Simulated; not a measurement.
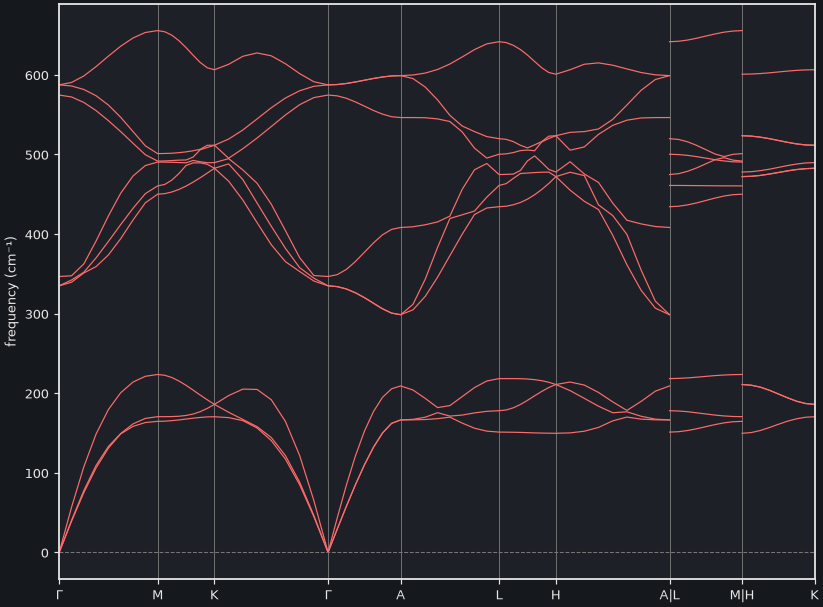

Plotted: phonon dispersion along Γ–M–K–Γ–A–L–H–A|L–M|H–K for YB₂, space group P6/mmm (No. 191). Imaginary frequencies are drawn as negative.

Structure:
```
CELL_PARAMETERS angstrom
3.31437 0.00000 0.00000
-1.65719 2.87033 0.00000
0.00000 0.00000 3.89110
ATOMIC_POSITIONS crystal
Y 0.00000 0.00000 0.00000
B 0.33333 0.66667 0.50000
B 0.66667 0.33333 0.50000
```

Computed with an electronic-structure code: harmonic phonon frequencies at points of high symmetry, interpolated from the force constants of a q mesh with the long-range term in polar insulators, imaginary frequencies are negative; plane waves with PAW datasets, Γ-centred k mesh. Level: PBE, no spin polarisation.

```csv
setting,value
wave cutoff,420 eV
k mesh,12×12×12
occupations,Fermi–Dirac
smearing width,0.15 eV
volume relative to the relaxed cell,1.02
phonon method,linear response
q mesh,3×3×2
```

This calculation gives: highest frequency on the path 655.7 cm⁻¹ and lowest frequency at L 151.2 cm⁻¹.

Now the cell is compressed by 3.9 % in volume, to 11.86 Å³/atom. What happens?

The highest frequency on the path rises from 655.7 to 680.6 cm⁻¹ (+3.8 %) and the lowest frequency at L rises from 151.2 to 162.8 cm⁻¹ (+7.7 %). The shift of the highest frequency on the path amounts to a Grüneisen parameter of 0.93.

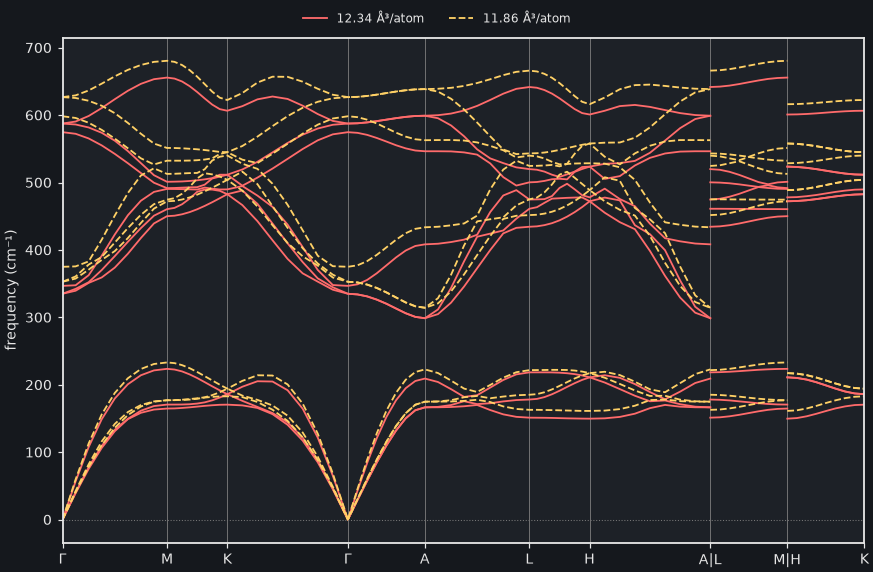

The two results together.

For both, limits of the calculation: levels loosely converged; metal sensitive to the k mesh.

Run times: of two timed runs behind this (PBE phonon), the shorter needed 3.7 min of wall time and the longer 3.8 min, on 2 threads of Intel Xeon Platinum 8259CL (Skylake/Cascade Lake). Launch command: `dft run input.yaml --threads 2 --pin off --max-ram 6144MiB --backend cpu --events-out ev --progress --plain --runs-dir out`. The hosts were shared, and the program was a development build.
